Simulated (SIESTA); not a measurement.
## A series of single points on ZrPbO3

System: ZrPbO3 (5 atoms in the cell).
Method: Kohn-Sham DFT of a periodic cell, PBEsol, PseudoDojo 0.4 standard, converted to PSML, no spin polarisation (SIESTA 5.4.2).

The 7 runs differ only in the geometry, by an even scaling of the cell at fixed fractional positions. The structure derives from an entry of the Crystallography Open Database.

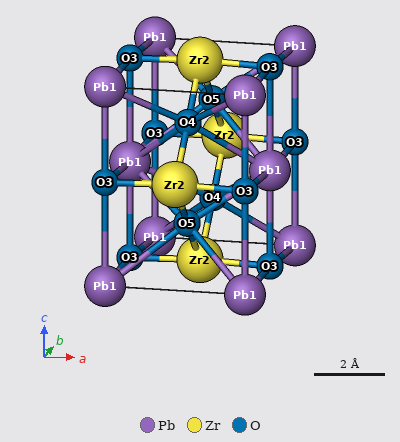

Figure 1. The structure of run 4 (ball-and-stick view of the cell 2 times as large as that of the calculation, set on its symmetry axes, seen slightly off an axis; atoms are numbered from 1 in the order of the input). An atom can appear more than once, as a periodic image.

### Input of run 4
```
SystemName                      ZrPbO3
SystemLabel                     ZrPbO3
NumberOfSpecies                 3
NumberOfAtoms                   5
%block ChemicalSpeciesLabel
  1  82 Pb
  2  40 Zr
  3   8 O
%endblock ChemicalSpeciesLabel

LatticeConstant                 1.0 Ang
%block LatticeVectors
     4.1340000000     0.0000000000     0.0000000000
     0.0000000000     2.9450000000     2.9485000000
     0.0000000000    -2.9450000000     2.9485000000
%endblock LatticeVectors
AtomicCoordinatesFormat         Fractional
%block AtomicCoordinatesAndAtomicSpecies
     0.0000000000     0.0000000000     0.0000000000  1  Pb
     0.5000000000     0.5310000000     0.5310000000  2  Zr
     0.0000000000     0.5200000000     0.5200000000  3  O
     0.5000000000     0.0380000000     0.5180000000  3  O
     0.5000000000     0.5180000000     0.0380000000  3  O
%endblock AtomicCoordinatesAndAtomicSpecies

%block kgrid.MonkhorstPack
    5   0   0  0.0
    0   5   0  0.0
    0   0   5  0.0
%endblock kgrid.MonkhorstPack
XC.Functional                   GGA
XC.Authors                      PBEsol
PAO.BasisSize                   DZP
PAO.EnergyShift                 0.003 Ry
Mesh.Cutoff                     800 Ry
OccupationFunction              FD
ElectronicTemperature           0.05 eV
MaxSCFIterations                120
SCF.MustConverge                false
SCF.Mixer.Method                Pulay
SCF.Mixer.Weight                0.25
SCF.Mixer.History               8
SCF.DM.Tolerance                5.0e-05
SCF.H.Tolerance                 1.0e-03 eV
WriteForces                     true
Charge.Mulliken                 end
%block PAO.Basis
  Pb 4
  n=6 0 2
    6.155 0.000
  n=6 1 2
    8.826 0.000
  n=5 2 2
    4.164 0.000
  n=6 2 1
    8.826
  Zr 5
  n=4 0 2
    3.497 0.000
  n=5 0 2
    8.986 0.000
  n=4 1 2
    4.065 0.000
  n=5 1 1
    8.986
  n=4 2 2
    7.326 0.000
%endblock PAO.Basis
```

Command:
```bash
siesta ZrPbO3.fdf > ZrPbO3.out 2>&1
```

Run 2 differs from it as follows:
```diff
-     4.1340000000     0.0000000000     0.0000000000
-     0.0000000000     2.9450000000     2.9485000000
-     0.0000000000    -2.9450000000     2.9485000000
+     4.0781282861     0.0000000000     0.0000000000
+     0.0000000000     2.9051978236     2.9086505205
+     0.0000000000    -2.9051978236     2.9086505205
```

### Results, with one run withheld

```csv
run,volume per atom (Å³),"free energy per atom, from the lowest run given (meV)",pressure (GPa),gap on the mesh (eV)
1,13.497,37.38,13.27,3.04
2,13.784,?,?,?
3,14.072,5.39,4.84,2.87
4,14.359,0.00,1.25,2.80
5,14.646,0.67,−1.94,2.72
6,14.933,6.86,−4.90,2.65
7,15.220,18.05,−7.51,2.58
```

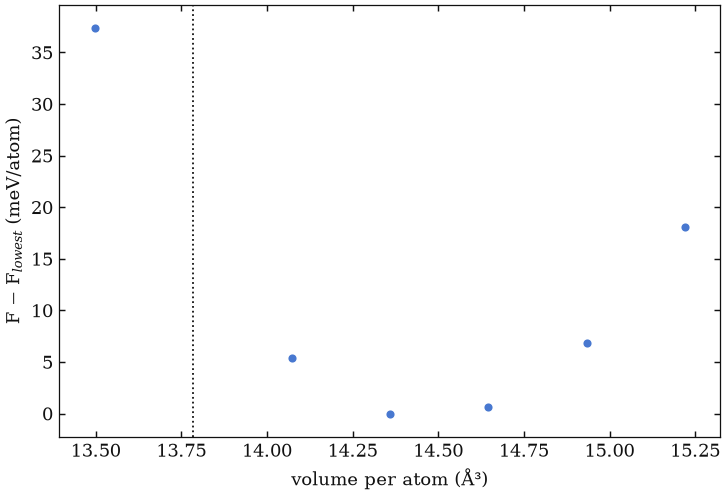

Figure 2. Free energy per atom of the runs given; the dotted line marks run 2.

Fit the runs given and predict run 2.

A cubic polynomial in V^(−2/3) (the Birch–Murnaghan form), fitted to the 6 runs given, misses them by at most 0.02 meV per atom. With x = V^(−2/3) − 0.16867 Å⁻², it reads F = −0.40603 + 290.15 x + 5.9174e+05 x² + 3.1458e+05 x³ (meV per atom). At run 2 it gives 17.65 meV per atom, and the run itself gives 17.61. The slope of the fit gives a pressure −dF/dV of 8.84 GPa there, and the run prints 8.87 GPa. The fit has its minimum at 14.467 Å³ per atom, where V d²F/dV² gives 165 GPa. Cell shape and fractional positions are held, so this is the stiffness under even scaling; the relaxed bulk modulus wasn't computed. The gap on the mesh goes, without turning, from 3.04 eV in run 1 to 2.58 eV in run 7; run 2 has 2.96 eV. These are gaps of this functional on this mesh, which can miss the band edges; they aren't the measured gap.

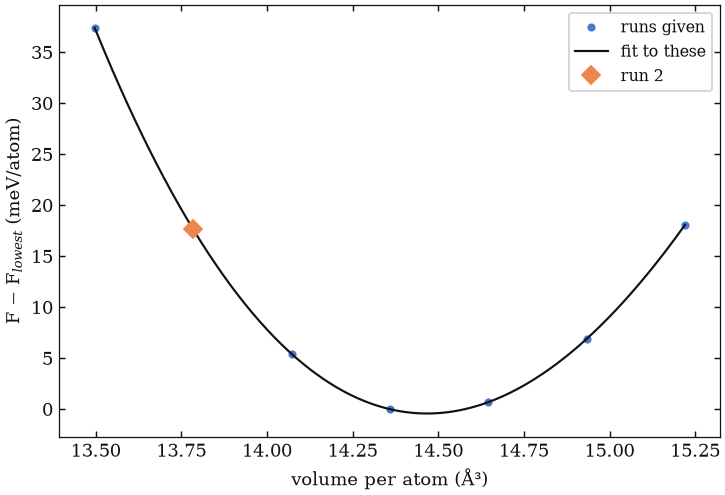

Figure 3. The fit and the withheld run.

### Some lines of the output (run 2)
```
[...]
outcell: Cell volume (Ang**3)        :     68.9220
stepf: Fermi-Dirac step function
siesta: Etot    =     -4627.580734
siesta: FreeEng =     -4627.580734
        iscf     Eharris(eV)        E_KS(eV)     FreeEng(eV)     dDmax    Ef(eV) dHmax(eV)
siesta: E_KS(eV) =            -4638.7631
siesta: E_KS - E_eggbox =     -4638.7631
siesta: Etot    =     -4638.763136
siesta: FreeEng =     -4638.763136
siesta:         Fermi =      -6.242183
siesta: Cell volume =         68.922041 Ang**3
    Orbital volume contribution        =           4.203348 eV
```

Notes: Points of doubt noted for this run: mulliken charges of long orbitals. Spin–orbit coupling is left out, which matters for Pb. With a small basis of atomic orbitals these values can differ much from converged plane-wave results.

Time and hardware: 7 timed runs behind this (PBEsol single point; inputs of 5 atoms) took 2.7 to 3.4 min of wall time each (median 3.2 min), on one thread of Intel Xeon Platinum 8259CL (Skylake/Cascade Lake). The hosts were shared, so the times are rough.
